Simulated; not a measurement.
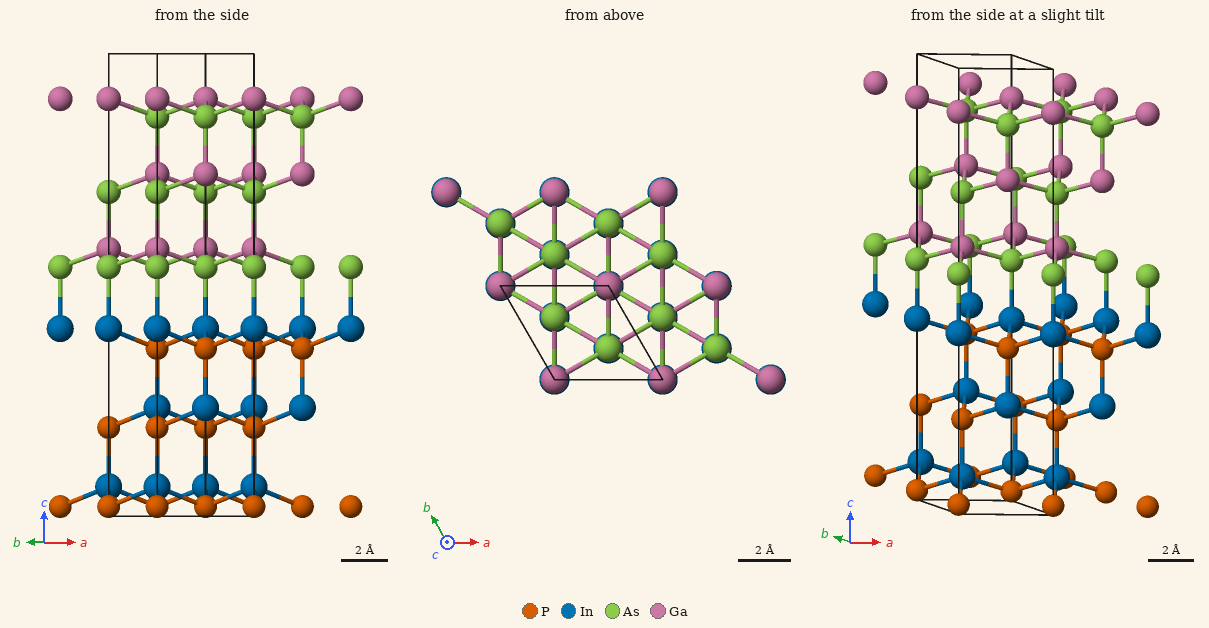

A ball-and-stick picture of a periodic stack of two materials, seen from the side, from above and from the side at a slight tilt; the box is the simulation cell in a reduced setting, and 2×2 cells are drawn in the plane (a layer on the cell's face shows at both ends).

**Give the two components and their Miller indices.**

InP (1 1 1) (F-43m, 6 atoms) and GaAs (1 1 1) (F-43m, 6 atoms).

**Give the in-plane cell and the period of the stack.**

The in-plane vectors are 4.21 and 4.21 Å long, those of InP, to which GaAs is strained; the stack repeats after 20.1 Å.

The atoms and the stacking vector were relaxed with DFT PBE, scalar-relativistic, plane waves, PAW, the in-plane cell held. The two parents, named as they started, are listed structures, not always the stable forms, and thin layers can change their stacking on relaxation.

Cost: the PBE cell relaxation behind this (12 atoms in its input) took 17 min on one thread of Arm Neoverse V2, with a peak memory of 1.2 GiB. The host was shared, and the program was a development build.
